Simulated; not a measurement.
Run report: WN$_{2}$, geometry relaxation (part 2 of 2)

WN$_{2}$ (P-6m2, 3 atoms in the cell); DFT PBE, scalar-relativistic, plane waves, PAW, no spin polarisation; cutoff 420 eV, 12×12×8 k-mesh, Gaussian smearing of 0.02 eV. The structure derives from a Materials Project entry.

Geometry of the input (Å; fractional positions):
```
2.9164  0.0000  0.0000
-1.4582  2.5257  0.0000
0.0000  0.0000  3.9011
W  0.6667  0.3333  0.5000
N  0.0000  0.0000  0.8182
N  0.0000  0.0000  0.1818
```

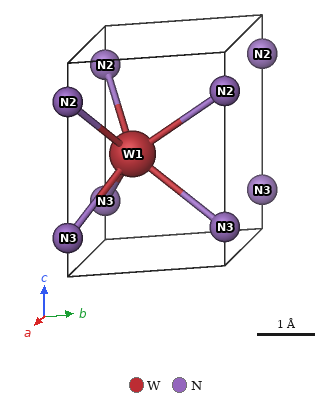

Figure 1. The geometry at step 3 of the log (ball-and-stick view of the cell of the calculation, seen slightly off an axis; atoms are numbered from 1 in the order of the input).

Log, continued:
```
relax step   6: F+E_penalty+E_count = -11153.61581396 eV  Δ(F+E_penalty+E_count) = -1.102e-3 eV  max|allowed force component| = 1.255e-4 eV/Å  Δτ_max = 0.0000 Å  P = +0.070 GPa  Ω = 28.988 Å³  stress off target by 1.42e-1 GPa  SCF on the basis re-selected at this cell (its energy is not comparable with the rows above)  (8 SCF iters)
basis re-selected at this cell: Δ(F+E_penalty+E_count) = -1.102e-3 eV, ΔP = +0.056 GPa vs the last step (what re-selecting the basis moved, of the pressure what is left beyond the Pulay correction that the steps carried, after the strain that the cell walked since its last selection, with what the two solves' SCF thresholds leave and, on support functions, any second-order correction that the steps lacked; it is no measure of the basis error at this ecutwfc). This SCF's stress stands 1.42e-1 GPa from its target on what of the cell is left free (relax.cell.stress_tol is 5.00e-2 GPa) and its largest allowed force component is 1.26e-4 eV/Å (relax.f_tol is 5.00e-3 eV/Å): not within both, so this SCF does not close the relaxation
Crystal: 3 atoms, lattice volume = 28.996 Å³
iter 1 solved again at ethr=1.95e-9 eV; its pass at ethr=3.10e-3 eV (dr2=4.68e-7 eV) is discarded
SCF iter   1: F=—  HF=-11153.615794 eV  |F-HF|=—  |Δ(HF+E_count)|=         —  Δρ=5.58e-5  dr2=6.32e-7  ethr=1.95e-9  ⟨swp⟩=3.1  Hψ=10328  notcnv=0
preconditioner: auto → none  [insulator: Δε(μ)=1.107 eV  Ē_g=11.787 eV  σ=0.020 eV  W_gap=1.00  n_scr=8 (ndim 8)  ℏωp=27.6 eV  f_vac=0.002  D(μ)=0.00/eV (n_scr^D=0)  ε∞_Penn≈6.5]
SCF iter   2: F=—  HF=-11153.615777 eV  |F-HF|=—  |Δ(HF+E_count)|=   1.68e-5  Δρ=2.44e-5  dr2=5.97e-8  ethr=1.95e-9  ⟨swp⟩=2.0  Hψ=2154  notcnv=0
iter 3 did not close the SCF: its close was put off for the readings that it lacked (scf_convergence_deferred on its scf_iter line)
SCF iter   3: F=-11153.615777 eV  HF=-11153.615777 eV  |F-HF|=1.67e-9  |Δ(HF+E_count)|=   8.19e-9  Δρ=6.56e-6  dr2=3.47e-9  ethr=2.49e-10  ⟨swp⟩=2.3  Hψ=2332  notcnv=0
iter 4 did not close the SCF: its close was put off for the readings that it lacked (scf_convergence_deferred on its scf_iter line)
SCF iter   4: F=-11153.615777 eV  HF=-11153.615777 eV  |F-HF|=7.46e-11  |Δ(HF+E_count)|=   2.06e-9  Δρ=1.00e-6  dr2=7.18e-11  ethr=1.44e-11  ⟨swp⟩=2.5  Hψ=2287  notcnv=0
iter 5 did not close the SCF: its close was put off for the readings that it lacked (scf_convergence_deferred on its scf_iter line)
SCF iter   5: F=-11153.615777 eV  HF=-11153.615777 eV  |F-HF|=1.82e-12  |Δ(HF+E_count)|=  8.73e-11  Δρ=1.10e-7  dr2=1.42e-12  ethr=1.00e-12  ⟨swp⟩=1.8  Hψ=1710  notcnv=0
SCF iter   6: F=-11153.615777 eV  HF=-11153.615777 eV  |F-HF|=1.82e-12  |Δ(HF+E_count)|=  3.64e-12  Δρ=1.24e-8  dr2=2.37e-14  ethr=1.00e-12  ⟨swp⟩=1.0  Hψ=3420  notcnv=0
SCF 7 converged in 6 iterations: F = -11153.615777 eV  dr2 = 2.37e-14
relax step   7: F+E_penalty+E_count = -11153.61577722 eV  Δ(F+E_penalty+E_count) = +3.674e-5 eV  max|allowed force component| = 1.529e-4 eV/Å  Δτ_max = 0.0001 Å  P = +0.004 GPa  Ω = 28.996 Å³  energy of the carried Pulay correction = -4.359e-5 eV  (6 SCF iters, dr2 threshold 5.01e-8 eV, accepted)
iter 1 solved again at ethr=1.64e-7 eV; its pass at ethr=3.10e-3 eV (dr2=3.94e-5 eV) is discarded
SCF iter   1: F=—  HF=-11153.615849 eV  |F-HF|=—  |Δ(HF+E_count)|=         —  Δρ=3.75e-6  dr2=6.25e-10  ethr=1.64e-7  ⟨swp⟩=3.5  Hψ=11745  notcnv=0
eigensolver tolerance schedule: the retry pair's looser diagonalisation over-reported the residual by 63078.07 of it (diagonalisation noise at an unbounded share of the residual, at the tolerance the schedule requests for it); recorded, not acted on — ethr = c·dr2/N_el stays at c = 1.0e-1
SCF iter   2: F=—  HF=-11153.615831 eV  |F-HF|=—  |Δ(HF+E_count)|=   1.83e-5  Δρ=2.27e-6  dr2=4.21e-10  ethr=2.61e-12  ⟨swp⟩=4.2  Hψ=4317  notcnv=0
SCF iter   3: F=—  HF=-11153.615831 eV  |F-HF|=—  |Δ(HF+E_count)|=  2.49e-10  Δρ=1.06e-6  dr2=5.45e-11  ethr=1.75e-12  ⟨swp⟩=2.0  Hψ=2191  notcnv=0
iter 4 did not close the SCF: its close was put off for the readings that it lacked (scf_convergence_deferred on its scf_iter line)
SCF iter   4: F=-11153.615831 eV  HF=-11153.615831 eV  |F-HF|=5.46e-12  |Δ(HF+E_count)|=  1.49e-10  Δρ=1.86e-7  dr2=5.77e-12  ethr=1.00e-12  ⟨swp⟩=2.6  Hψ=2284  notcnv=0
iter 5 did not close the SCF: its close was put off for the readings that it lacked (scf_convergence_deferred on its scf_iter line)
SCF iter   5: F=-11153.615831 eV  HF=-11153.615831 eV  |F-HF|=3.64e-12  |Δ(HF+E_count)|=  1.82e-12  Δρ=8.29e-8  dr2=1.27e-12  ethr=1.00e-12  ⟨swp⟩=1.0  Hψ=1520  notcnv=0
iter 6 did not close the SCF: its close was put off for the readings that it lacked (scf_convergence_deferred on its scf_iter line)
SCF iter   6: F=-11153.615831 eV  HF=-11153.615831 eV  |F-HF|=7.28e-12  |Δ(HF+E_count)|=  3.64e-12  Δρ=3.59e-8  dr2=1.89e-13  ethr=1.00e-12  ⟨swp⟩=1.0  Hψ=1520  notcnv=0
iter 7 did not close the SCF: its close was put off for the readings that it lacked (scf_convergence_deferred on its scf_iter line)
SCF iter   7: F=-11153.615831 eV  HF=-11153.615831 eV  |F-HF|=0.00e0  |Δ(HF+E_count)|=  7.28e-12  Δρ=9.95e-9  dr2=1.67e-14  ethr=1.00e-12  ⟨swp⟩=1.0  Hψ=1520  notcnv=0
SCF iter   8: F=-11153.615831 eV  HF=-11153.615831 eV  |F-HF|=0.00e0  |Δ(HF+E_count)|=  3.64e-12  Δρ=5.24e-9  dr2=4.05e-15  ethr=1.00e-12  ⟨swp⟩=3.0  Hψ=4884  notcnv=0
SCF 8 converged in 8 iterations: F = -11153.615831 eV  dr2 = 4.05e-15
relax step   8: F+E_penalty+E_count = -11153.61583057 eV  Δ(F+E_penalty+E_count) = -5.335e-5 eV  max|allowed force component| = 1.657e-4 eV/Å  Δτ_max = 0.0000 Å  P = +0.006 GPa  Ω = 28.996 Å³  stress off target by 7.46e-3 GPa  SCF on the basis re-selected at this cell (its energy is not comparable with the rows above)  (8 SCF iters)
```

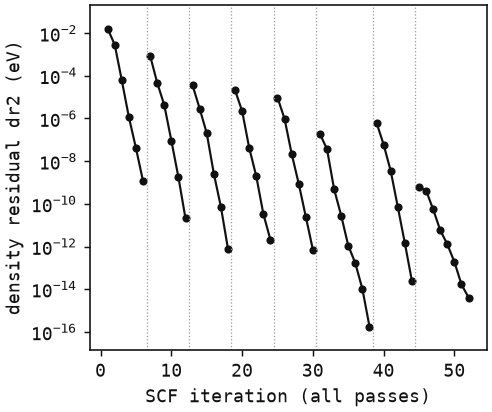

Figure 2. Convergence of the self-consistent field: density residual dr2 against the SCF iteration. The dotted lines part the SCF passes of the relaxation: geometry steps, rejected trials and re-solves on a re-selected basis. The 8 passes take 6 to 8 iterations each, 52 in all.

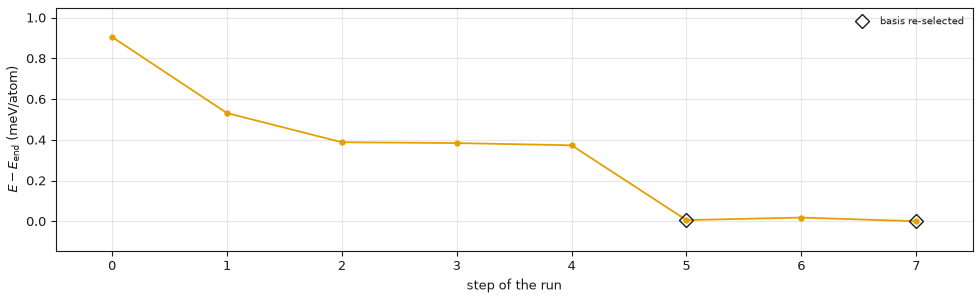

Figure 3. Progress of the relaxation, step by step (the first geometry is step 0 here and step 1 in the log). Over 5 geometry steps the energy falls by 0.9 meV per atom. The largest force component goes from 0.038 to 0.00017 eV/Å. The pressure goes from 3.34 to 0.01 GPa. No atom moves by more than 0.005 Å relative to the cell. The energy change given includes the shifts at the re-selections in mid-walk, which come without any move. A last SCF at the same geometry on a re-selected plane-wave basis shifts the energy by next to nothing (0.0 meV per atom).

```
basis re-selected at this cell: Δ(F+E_penalty+E_count) = -5.335e-5 eV, ΔP = +0.001 GPa vs the last step (what re-selecting the basis moved, of the pressure what is left beyond the Pulay correction that the steps carried, after the strain that the cell walked since its last selection, with what the two solves' SCF thresholds leave and, on support functions, any second-order correction that the steps lacked; it is no measure of the basis error at this ecutwfc). This SCF's stress stands 7.46e-3 GPa from its target on what of the cell is left free (relax.cell.stress_tol is 5.00e-2 GPa) and its largest allowed force component is 1.66e-4 eV/Å (relax.f_tol is 5.00e-3 eV/Å): within both
SCF converged after 8 iterations
Free energy (F): -11153.615831 eV
Harris-Foulkes:  -11153.615831 eV  (|F-HF|=0.00e0)
Internal energy: -11153.615831 eV  (E = F + TS)
E sigma→0 (E₀):  -11153.615831 eV
Fermi energy:    18.032058 eV
--- Per-component energies (eV) ---
  E_band       = -91.380519
  E_kinetic    = 714.416389
  E_local      = -1070.095659  (includes V_loc(G=0)·N_el)
  E_nonlocal   = 90.057425
  E_hartree    = 364.381431
  E_xc         = -387.158139
  E_vxc        = -391.682343  (∫ρ·V_xc dr)
  E_paw        = -8816.657607  (= ΣΔE_a)
  E_vpaw       = -162.839332  (= ΣTr[D̂ρ^β])
  E_aug_tail   = 0.000139  (compensation charges beyond the density's cutoff)
  E_ewald      = -2048.559809
  E_smearing   = -0.000000  (= −TS)
  E_closure    = 0.000000  (closes the sum)
  Σ components = -11153.615831   (vs F -11153.615831, Δ=0.00e0)
--- Forces (eV/Å), atoms counted from 1 ---
  atom   1  W     -0.00000000     0.00000000     0.00000000
  atom   2  N     -0.00000000     0.00000000     0.00016571
  atom   3  N     -0.00000000     0.00000000    -0.00016571
  max |Σ_I F_I| component: 1.07e-15 eV/Å
--- Stress (GPa, compression-positive) ---
        0.004563       0.000000       0.000000
        0.000000       0.004563      -0.000000
        0.000000      -0.000000       0.007461
  P = ⅓ Tr σ = 0.0055 GPa (0.055 kbar)
--- Band table (eV; the first three rows and the last of 95) ---
  k-point 0: bands = ["-57.2521", "-21.4779", "-21.2773", "-21.2773", "-3.1345", "5.5014", "6.3547", "11.4491", "11.4491", "15.3940", "15.3940", "16.3566", "18.8310", "18.8310", "20.9836", "21.7376"]
  k-point 1: bands = ["-57.2521", "-21.4833", "-21.2770", "-21.2770", "-3.0192", "4.3454", "7.6256", "11.5341", "11.5341", "15.0581", "15.0581", "16.2383", "19.1404", "19.1404", "21.0362", "21.6966"]
  k-point 2: bands = ["-57.2520", "-21.4962", "-21.2765", "-21.2765", "-2.7061", "3.0377", "9.2838", "11.7836", "11.7836", "14.3468", "14.3468", "15.7763", "19.6693", "19.6693", "21.2947", "21.6985"]
  k-point 94: bands = ["-57.1887", "-21.8898", "-21.7879", "-21.3230", "-1.7406", "3.9637", "8.7743", "10.1463", "11.4221", "13.7272", "13.8463", "17.4789", "19.0192", "19.2819", "21.8373", "23.0006"]
--- Relaxed structure (6 steps of the walk, 6 accepted, 2 SCFs on fresh bases) ---
  F+E_penalty+E_count = -11153.61583057 eV   max|allowed force component| = 1.657e-4 eV/Å   (the final SCF, on the basis selected at the relaxed cell)
  cell:  # Å, volume = 28.9963 Å³
    - [2.925321446831078, -2.8955636832629898e-11, 0.0]
    - [-1.4626607233904625, 2.5334026872056405, 0.0]
    - [0.0, 0.0, 3.912596403541662]
  atoms:
    - { symbol: W, position: [0.6666666666666666, 0.3333333333333333, 0.5000000000000001] }
    - { symbol: N, position: [-8.635067971604497e-17, 6.167905696957429e-17, 0.818248905453076] }
    - { symbol: N, position: [-8.635067971604497e-17, 6.167905696957429e-17, 0.18175109454692415] }
```

Trajectory as extended XYZ (Å, eV, eV/Å), 8 frames, from step=1 to step=8:
```
3
Lattice="2.9164 0.0000 0.0000 -1.4582 2.5257 0.0000 0.0000 0.0000 3.9011" Properties=species:S:1:pos:R:3:forces:R:3 step=1 energy=-11153.61312 pressure_GPa=3.34
W     1.4582    0.8419    1.9506    0.0000   0.0000   0.0000
N     0.0000    0.0000    3.1921    0.0000   0.0000   0.0382
N     0.0000    0.0000    0.7090    0.0000   0.0000  -0.0382
3
Lattice="2.9282 0.0000 0.0000 -1.4641 2.5359 0.0000 0.0000 0.0000 3.9115" Properties=species:S:1:pos:R:3:forces:R:3 step=2 energy=-11153.61424 pressure_GPa=-0.61
W     1.4641    0.8453    1.9558    0.0000   0.0000   0.0000
N     0.0000    0.0000    3.2012    0.0000   0.0000  -0.0557
N     0.0000    0.0000    0.7104    0.0000   0.0000   0.0557
3
Lattice="2.9233 0.0000 0.0000 -1.4617 2.5317 0.0000 0.0000 0.0000 3.9160" Properties=species:S:1:pos:R:3:forces:R:3 step=3 energy=-11153.61467 pressure_GPa=-0.04
W     1.4617    0.8439    1.9580    0.0000   0.0000   0.0000
N     0.0000    0.0000    3.2053    0.0000   0.0000  -0.0339
N     0.0000    0.0000    0.7107    0.0000   0.0000   0.0339
3
Lattice="2.9240 0.0000 0.0000 -1.4620 2.5323 0.0000 0.0000 0.0000 3.9147" Properties=species:S:1:pos:R:3:forces:R:3 step=4 energy=-11153.61468 pressure_GPa=0.02
W     1.4620    0.8441    1.9574    0.0000   0.0000   0.0000
N     0.0000    0.0000    3.2028    0.0000   0.0000   0.0399
N     0.0000    0.0000    0.7119    0.0000   0.0000  -0.0399
3
Lattice="2.9247 0.0000 0.0000 -1.4623 2.5328 0.0000 0.0000 0.0000 3.9133" Properties=species:S:1:pos:R:3:forces:R:3 step=5 energy=-11153.61471 pressure_GPa=0.01
W     1.4623    0.8443    1.9566    0.0000   0.0000   0.0000
N     0.0000    0.0000    3.2022    0.0000   0.0000  -0.0001
N     0.0000    0.0000    0.7111    0.0000   0.0000   0.0001
3
Lattice="2.9247 0.0000 0.0000 -1.4623 2.5328 0.0000 0.0000 0.0000 3.9133" Properties=species:S:1:pos:R:3:forces:R:3 step=6 energy=-11153.61581 pressure_GPa=0.07
W     1.4623    0.8443    1.9566    0.0000   0.0000   0.0000
N     0.0000    0.0000    3.2022    0.0000   0.0000  -0.0001
N     0.0000    0.0000    0.7111    0.0000   0.0000   0.0001
3
Lattice="2.9253 0.0000 0.0000 -1.4627 2.5334 0.0000 0.0000 0.0000 3.9126" Properties=species:S:1:pos:R:3:forces:R:3 step=7 energy=-11153.61578 pressure_GPa=0.00
W     1.4627    0.8445    1.9563    0.0000   0.0000   0.0000
N     0.0000    0.0000    3.2015    0.0000   0.0000   0.0002
N     0.0000    0.0000    0.7111    0.0000   0.0000  -0.0002
3
Lattice="2.9253 0.0000 0.0000 -1.4627 2.5334 0.0000 0.0000 0.0000 3.9126" Properties=species:S:1:pos:R:3:forces:R:3 step=8 energy=-11153.61583 pressure_GPa=0.01
W     1.4627    0.8445    1.9563    0.0000   0.0000   0.0000
N     0.0000    0.0000    3.2015    0.0000   0.0000   0.0002
N     0.0000    0.0000    0.7111    0.0000   0.0000  -0.0002
```

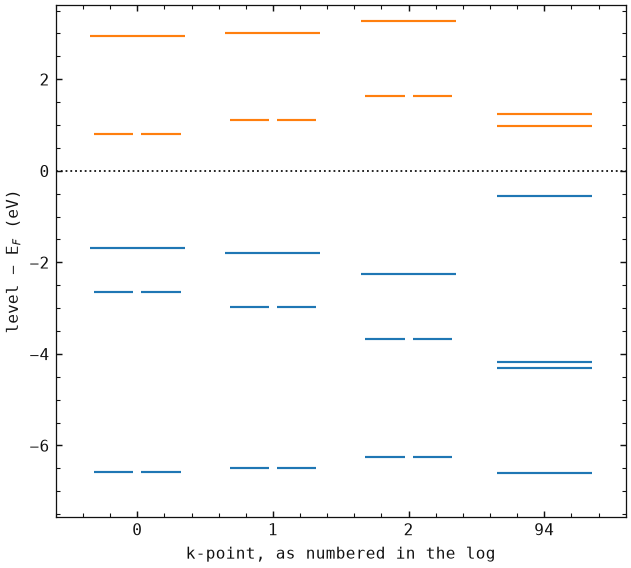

Figure 4. Kohn–Sham levels near the Fermi level (dotted) at the few k-points that the log prints; levels within 0.02 eV of each other stand side by side. Among these points the highest filled and lowest empty levels are 1.35 eV apart; the gap on the full mesh, 1.11 eV, has an edge at a point that isn't printed.

Summary:

| quantity | value |
| --- | --- |
| outcome | converged |
| space group (tolerance 0.01 Å) | P-6m2 (187) |
| electrons treated | 24 |
| free energy | −11153.6158 eV |
| Fermi energy | 18.032 eV |
| gap on the k-point mesh | 1.11 eV |
| pressure | 0.01 GPa |
| final volume | 29.00 Å³ |
| largest force (length of the vector) at the end | under 0.001 eV/Å |
| final cell | a = 2.925 Å, b = 2.925 Å, c = 3.913 Å, α = 90.00°, β = 90.00°, γ = 120.00° |
| wall time | 11 s (CPU time 37 s) |
| peak memory | 0.51 GiB |

Remarks:

Spin–orbit coupling is left out, which matters for W.
